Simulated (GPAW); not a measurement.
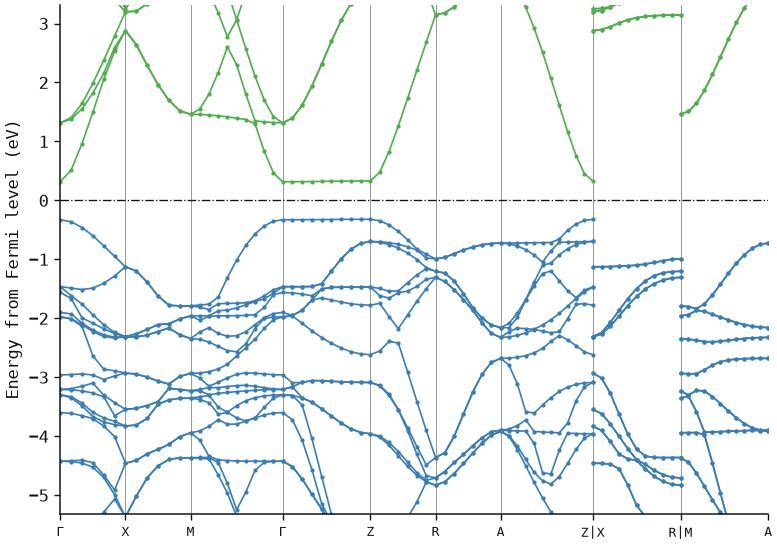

Band structure. Energies are counted from the Fermi level.

System: WO3, space group P4/nmm, 8 atoms in the cell.

```xyz
8
Lattice="5.3031 0.0000 0.0000 0.0000 5.3031 0.0000 0.0000 0.0000 3.9348" Properties=species:S:1:pos:R:3 pbc="T T T"
W     0.0000    2.6515    0.2613
W     2.6515    0.0000    3.6735
O     0.0000    2.6515    1.9910
O     2.6515    0.0000    1.9438
O     1.3258    1.3258    0.0000
O     3.9773    1.3258    0.0000
O     3.9773    3.9773    0.0000
O     1.3258    3.9773    0.0000
```

GPAW 26.7.0; RPBE, the program's PAW data sets (release 1.2.1) made for this functional, no spin polarisation, no spin-orbit coupling, 4×4×5 k mesh, 800 eV cutoff.

Is there a gap? Give its size, its kind and where the band edges lie.

The bands leave a gap. The gap along this path is 0.64 eV, from the valence-band top at Z to the conduction-band bottom at Γ; the smallest direct gap, at Γ, is only slightly larger at 0.64 eV. At Z the lowest conduction band lies only 0.02 eV higher. At Γ the top valence band lies only 0.01 eV lower.

What are the direct gaps at Z, X and M?

The direct gaps are 0.65 eV at Z, 4.00 eV at X and 3.25 eV at M.

How many bands meet at the valence-band top?

The top valence level at Z is a single band, not degenerate (spin aside).

The cell was measured hot, at 1200 K. Forces of over 1 eV/Å show positions far from the minimum, so gaps and moduli don't describe the material at rest. Spin-orbit coupling is left out, which matters for W. LDA, GGA and most meta-GGA functionals understate gaps. The cell is at 12 GPa in this functional. The usual form of WO3 is monoclinic.

Cost: the RPBE band structure behind this (8 atoms in its input) took 13 min (wall time) on one thread of Arm Neoverse N1. The host was shared with other jobs, which can slow a run.
